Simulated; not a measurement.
Read the following structure.

```cif
data_structure
_symmetry_space_group_name_H-M 'P 1'
_symmetry_Int_Tables_number 1
_cell_length_a 3.0467
_cell_length_b 3.0467
_cell_length_c 4.4902
_cell_angle_alpha 90.000
_cell_angle_beta 90.000
_cell_angle_gamma 90.000
_cell_volume 41.68
loop_
_atom_site_label
_atom_site_type_symbol
_atom_site_fract_x
_atom_site_fract_y
_atom_site_fract_z
_atom_site_occupancy
Al1 Al 0.50000 0.50000 0.50000 1
Ga1 Ga 0.00000 0.00000 0.00000 1
N1 N 0.50000 0.00000 0.73826 1
N2 N 0.00000 0.50000 0.26174 1
```

Q: Give a crystallographic description of this input.

A: Its composition is AlGaN2. Space group P-4m2 (No. 115), lattice primitive tetragonal. With Z = 1, the cell contains 1 Al, 1 Ga, 2 N. The polyhedra are AlN4 tetrahedra and GaN4 tetrahedra; they share corners. The Al atoms are each bonded to four N in a tetrahedral arrangement at 1.86 Å. Around each Ga lie four N in a tetrahedral arrangement at 1.92 Å. N is surrounded by two Al and two Ga in a tetrahedral arrangement (1.86 Å to Al, 1.92 Å to Ga). The bonds build a three-dimensional framework.

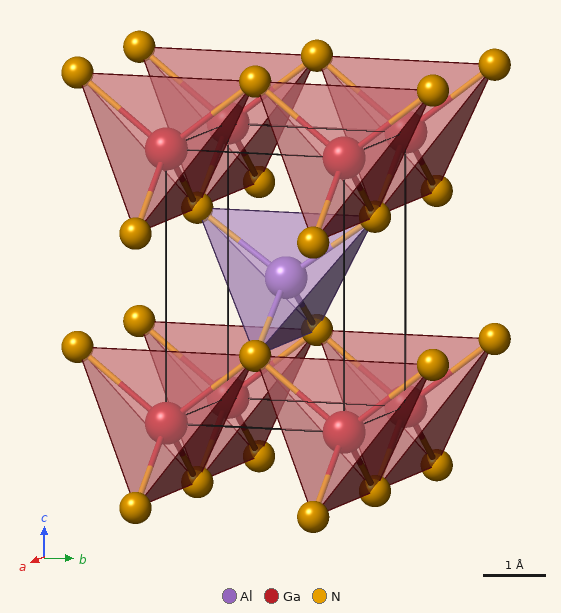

Polyhedral representation of a periodic structure, projected slightly off an axis. The edges of the conventional unit cell are marked. A few atoms beyond the faces are included. Colours: aluminium purple, gallium red, nitrogen orange.

The model was built from a structure listed in the Materials Project. The cell was then strained or its atoms displaced on purpose. The program was used for an electronic-structure calculation on it.

At this level of theory the cell isn't at rest (compressed, at 10 GPa), so its distances can differ from those at equilibrium, the more so the softer the solid.

Cost: the PBEsol single point behind this (4 atoms in its input) took 4.3 s (wall time) on one thread of Arm Neoverse V2, with a peak memory of 0.33 GiB. Command: `dft run input.yaml --threads 1 --pin off --max-ram 2560MiB --backend cpu --events-out ev --progress --plain --runs-dir out`. The host was shared, and the program was a development build.
